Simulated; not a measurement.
# Geometry relaxation, with input and output: Ti (part 1 of 2)

Ti (P6₃/mmc, 2 atoms in the cell), computed with DFT PBE, scalar-relativistic, plane waves, PAW, no spin polarisation.

The structure derives from a Materials Project entry. Figures and captions count atoms from 1; the log counts them from 0 in places.

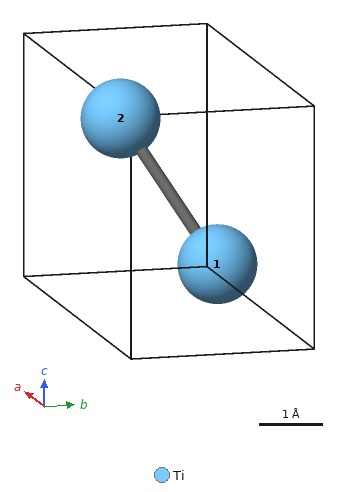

The starting structure (ball-and-stick view of the cell of the calculation, seen at an oblique angle; atoms are numbered from 1 in the order of the input). Near neighbours in the crystal (not all of them lie inside the picture): Ti has 12 Ti at 2.87 to 2.94 Å.

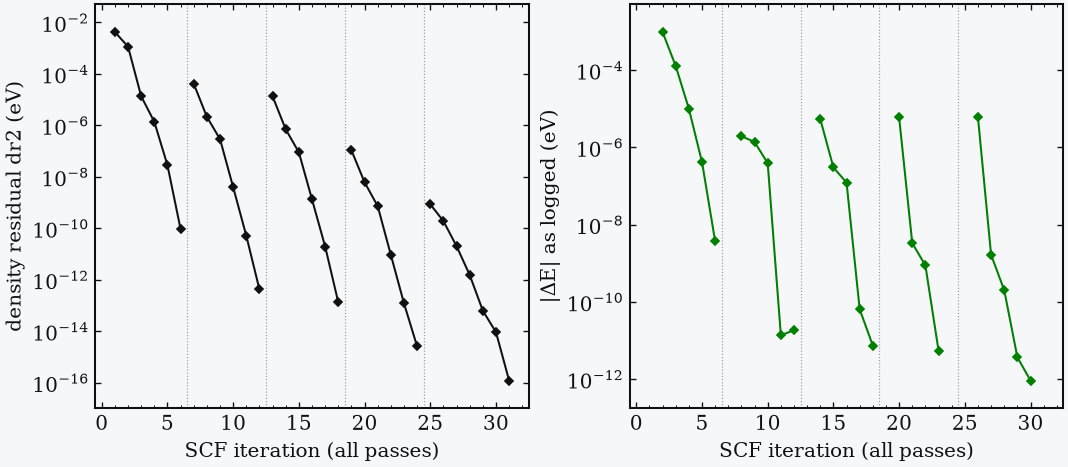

Convergence of the self-consistent field: density residual dr2 and size of the energy change against the SCF iteration. The dotted lines part the SCF passes of the relaxation: geometry steps, rejected trials and re-solves on a re-selected basis. The 5 passes take 6 to 7 iterations each, 31 in all.

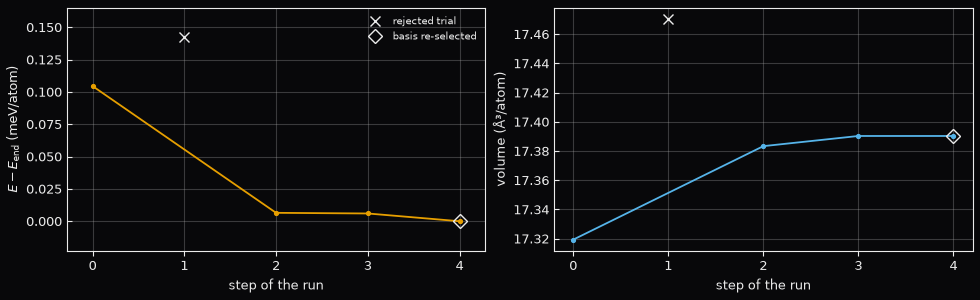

Progress of the relaxation, step by step (the first geometry is step 0 here and step 1 in the log). The atoms keep their places relative to the cell (all moves are under 0.005 Å). Cell: a = b 2.936 → 2.939 Å (+0.1 %), c 4.641 → 4.649 Å (+0.2 %). Volume +0.4 %. Among the contacts that change: Ti1–Ti2 2.874 → 2.878 Å. The space group stays P6_3/mmc (No. 194). Over 3 geometry steps the energy falls by 0.1 meV per atom. All forces vanish by symmetry, so only the cell relaxes. Pressure: 0.46 GPa at the start and 0.00 GPa at the end. The line search rejected the trial step at point 1 (counted from 0) and went back. A last SCF at the same geometry on a re-selected plane-wave basis shifts the energy by next to nothing (0.0 meV per atom). (Atoms are counted from 1 in the order of the input.)

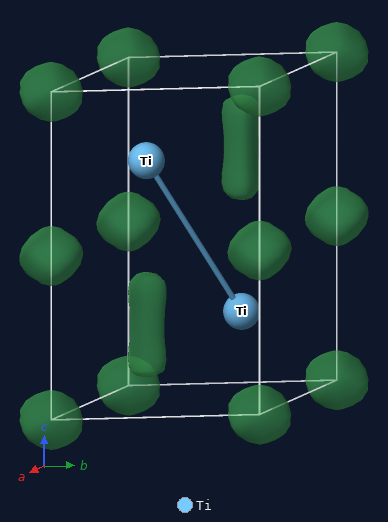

Isosurface of the electron localisation function at 0.65 (green), seen slightly off an axis. Only the valence region is drawn (cores and ρ < 0.01 e/Å³ removed). Sticks mark near contacts. The outline is the cell set on symmetry axes. Values along some short contacts: Ti–Ti (2.88 Å): the ELF is about 0.20 at the midpoint; no localised pair between them. Ti–Ti (2.94 Å): the ELF is about 0.25 at the midpoint (no localised pair between them). The fields are those of the smooth PAW valence density.

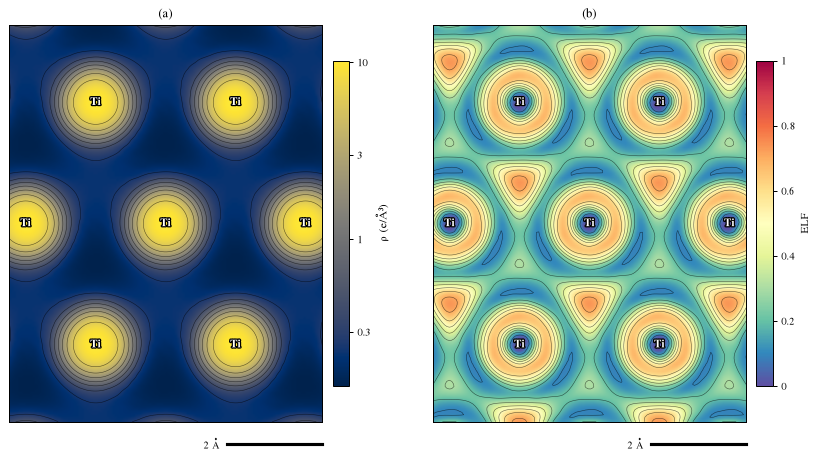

(a) valence electron density; (b) electron localisation function on the (001) plane of the conventional cell. Ti–Ti (2.94 Å): the density is about 0.19 e/Å³ at the midpoint; the ELF is about 0.25 at the midpoint (no shared electron pair). Away from the nuclei the density in this plane falls to 0.15 e/Å³ at its lowest. The strong features right at Ti lie inside the PAW spheres (semicore, d or f shells) and say nothing about bonding.

These pictures come from the run below.

Input file
```yaml
crystal:
  lattice:
    - [2.93573192, 0.0, 0.0]
    - [-1.46786596, 2.54241842, 0.0]
    - [0.0, 0.0, 4.64085615]
  atoms:
    - { symbol: Ti, position: [0.33333333, 0.66666667, 0.25] }
    - { symbol: Ti, position: [0.66666667, 0.33333333, 0.75] }
basis:
  ecutwfc: 420
kpoints:
  mp_grid: { grid: [18, 18, 10] }
hamiltonian:
  xc: pbe
scf:
  occupations: { method: gaussian, width: 0.1 }
output:
  forces: true
  stress: true
  eigenvalues: true
  write_density: true
  write_potential: true
  elf: true
  volumetric_format: npy
relax:
  adjacent_minimum: "off"
  f_tol: 0.005
  max_steps: 80
  cell: { stress_tol: 0.05 }
```

Launched with:
```bash
dft run input.yaml --threads 8 --pin off --max-ram 28672MiB --backend cpu --events-out ev --progress --plain --runs-dir out
```

What the program printed
```
Engine: dft, x86_64-unknown-linux-gnu
Pseudopotentials: kind: paw
Pseudopotential: Ti, paw, valence charge 12, recommended cutoff 420 eV (normal), Ti.paw
Functional definition: PBE
  parameter kappa = 0.804
  parameter beta = 0.06672455060314922
  exchange = pbe_x(kappa = kappa, mu = beta*pi^2/3)
  correlation = pbe_c(beta = beta)
Crystal: 2 atoms, lattice volume = 34.639 Å³
Basis set: ecut = 420 eV, 687 PW (Γ), exchange–correlation on 40×40×64 points (8 copies of the dense FFT grid, shifted against one another)
Bands: 16, of which v1, the nominal top of the filled ones, is band 12 counted from 1 (11 counted from 0)
Symmetry: 24 space group operations
Space group: P63/mmc (ITA 194), of the structure as read, at distance tolerance 3.3e-5 Å
k-points: 222 of 3240
Non-local potential: Ti, projectors of the file, l = 0: 3, l = 1: 2, l = 2: 3, l = 3: 1
PAW form: soft (Blöchl's): semilocal exchange-correlation on the pseudo side does not see the compensation charge
PAW one-centre angular grid: Ti, 590 points (default); XC on 64 Gauss nodes
Initial density: superposition of atomic densities (neutral atoms: chi_scale 0, normalization atom), corrected by the library's trained network
Initial wavefunctions: pseudopotential atomic-orbital guess
Functional: x = pbe(κ = 0.804, μ = 0.2195149727645171), c = pbe(β = 0.06672455060314922)
SCF iter   1: F=—  HF=-4999.339620 eV  |F-HF|=—  |Δ(HF+E_count)|=         —  Δρ=5.04e-3  dr2=4.21e-3  ethr=1.77e-3  ⟨swp⟩=3.5  Hψ=14205  notcnv=0
preconditioner: auto → none  [metal: Δε(μ)=0.029 eV  Ē_g=2.841 eV  σ=0.100 eV  W_gap=0.16  n_scr=8 (ndim 8)  ℏωp=17.8 eV  f_vac=0.000  D(μ)=1.84/eV (n_scr^D=22)  sad-step TF]
SCF iter   2: F=—  HF=-4999.338654 eV  |F-HF|=—  |Δ(HF+E_count)|=   9.66e-4  Δρ=2.54e-3  dr2=1.14e-3  ethr=1.75e-5  ⟨swp⟩=1.0  Hψ=5328  notcnv=0
SCF iter   3: F=—  HF=-4999.338782 eV  |F-HF|=—  |Δ(HF+E_count)|=   1.27e-4  Δρ=3.12e-4  dr2=1.34e-5  ethr=4.75e-6  ⟨swp⟩=2.4  Hψ=5162  notcnv=0
SCF iter   4: F=—  HF=-4999.338792 eV  |F-HF|=—  |Δ(HF+E_count)|=   1.00e-5  Δρ=6.89e-5  dr2=1.36e-6  ethr=5.58e-8  ⟨swp⟩=2.6  Hψ=6110  notcnv=0
iter 5 did not close the SCF: its close was put off for the readings that it lacked (scf_convergence_deferred on its scf_iter line)
SCF iter   5: F=-4999.338791 eV  HF=-4999.338791 eV  |F-HF|=4.79e-9  |Δ(HF+E_count)|=   4.15e-7  Δρ=1.09e-5  dr2=2.80e-8  ethr=5.66e-9  ⟨swp⟩=2.2  Hψ=5621  notcnv=0
SCF iter   6: F=-4999.338791 eV  HF=-4999.338791 eV  |F-HF|=5.18e-11  |Δ(HF+E_count)|=   3.71e-9  Δρ=7.38e-7  dr2=9.14e-11  ethr=1.17e-10  ⟨swp⟩=4.3  Hψ=17223  notcnv=0
the search or the solves at the SCF's close seem to have found levels that the self-consistency loop had missed (the run counts 1). By its estimate they hold under 1e-12 electrons; where the run keeps them, the occupations were computed again with them
SCF 1 converged in 6 iterations: F = -4999.338791 eV  dr2 = 9.14e-11
  greatest PAW one-centre occupation: 0.999 electrons in one spin orbital (limit 2), on the Ti atom at site 1 (counted from 0), in its partial waves of l = 0
relax step   1: F+E_penalty+E_count = -4999.33879122 eV  Δ(F+E_penalty+E_count) = +0.000e0 eV  max|allowed force component| = 4.996e-16 eV/Å  Δτ_max = 0.0000 Å  P = +0.462 GPa  Ω = 34.639 Å³  (6 SCF iters, dr2 threshold 1.00e-7 eV, accepted)
Crystal: 2 atoms, lattice volume = 34.941 Å³
Initial density: handed on by an earlier stage of this run
Initial wavefunctions: those handed on with the density
iter 1 solved again at ethr=1.03e-7 eV; its pass at ethr=3.10e-3 eV (dr2=2.47e-5 eV) is discarded
SCF iter   1: F=—  HF=-4999.338711 eV  |F-HF|=—  |Δ(HF+E_count)|=         —  Δρ=3.33e-4  dr2=4.11e-5  ethr=1.03e-7  ⟨swp⟩=2.0  Hψ=23372  notcnv=0
preconditioner: auto → none  [metal: Δε(μ)=0.027 eV  Ē_g=2.809 eV  σ=0.100 eV  W_gap=0.15  n_scr=8 (ndim 8)  ℏωp=17.8 eV  f_vac=0.000  D(μ)=1.89/eV (n_scr^D=22)]
SCF iter   2: F=—  HF=-4999.338713 eV  |F-HF|=—  |Δ(HF+E_count)|=   1.94e-6  Δρ=1.15e-4  dr2=2.12e-6  ethr=1.03e-7  ⟨swp⟩=2.9  Hψ=6446  notcnv=0
SCF iter   3: F=—  HF=-4999.338714 eV  |F-HF|=—  |Δ(HF+E_count)|=   1.37e-6  Δρ=4.20e-5  dr2=2.89e-7  ethr=8.82e-9  ⟨swp⟩=2.2  Hψ=4304  notcnv=0
iter 4 did not close the SCF: its close was put off for the readings that it lacked (scf_convergence_deferred on its scf_iter line)
SCF iter   4: F=-4999.338715 eV  HF=-4999.338715 eV  |F-HF|=7.93e-10  |Δ(HF+E_count)|=   3.88e-7  Δρ=3.71e-6  dr2=3.92e-9  ethr=1.20e-9  ⟨swp⟩=2.0  Hψ=4342  notcnv=0
iter 5 did not close the SCF: its close was put off for the readings that it lacked (scf_convergence_deferred on its scf_iter line)
SCF iter   5: F=-4999.338715 eV  HF=-4999.338715 eV  |F-HF|=3.37e-11  |Δ(HF+E_count)|=  1.36e-11  Δρ=5.17e-7  dr2=5.05e-11  ethr=1.63e-11  ⟨swp⟩=2.1  Hψ=4600  notcnv=0
SCF iter   6: F=-4999.338715 eV  HF=-4999.338715 eV  |F-HF|=0.00e0  |Δ(HF+E_count)|=  1.82e-11  Δρ=7.19e-8  dr2=4.13e-13  ethr=1.00e-12  ⟨swp⟩=3.6  Hψ=13897  notcnv=0
SCF 2 converged in 6 iterations: F = -4999.338715 eV  dr2 = 4.13e-13
relax step   2: F+E_penalty+E_count = -4999.33871456 eV  Δ(F+E_penalty+E_count) = +7.665e-5 eV  max|allowed force component| = 4.071e-16 eV/Å  Δτ_max = 0.0000 Å  P = -0.512 GPa  Ω = 34.941 Å³  energy of the carried Pulay correction = -2.734e-5 eV  (6 SCF iters, dr2 threshold 2.00e-7 eV, rejected (line search))
Crystal: 2 atoms, lattice volume = 34.767 Å³
iter 1 solved again at ethr=3.40e-8 eV; its pass at ethr=3.10e-3 eV (dr2=8.15e-6 eV) is discarded
```

Time and hardware: a run of the PBE cell relaxation behind this (2 atoms in its input) took 2.8 s on 8 threads of Intel Xeon 6975P-C (Granite Rapids), with a peak memory of 0.5 GiB. The host was shared with other jobs. The program was a development build.
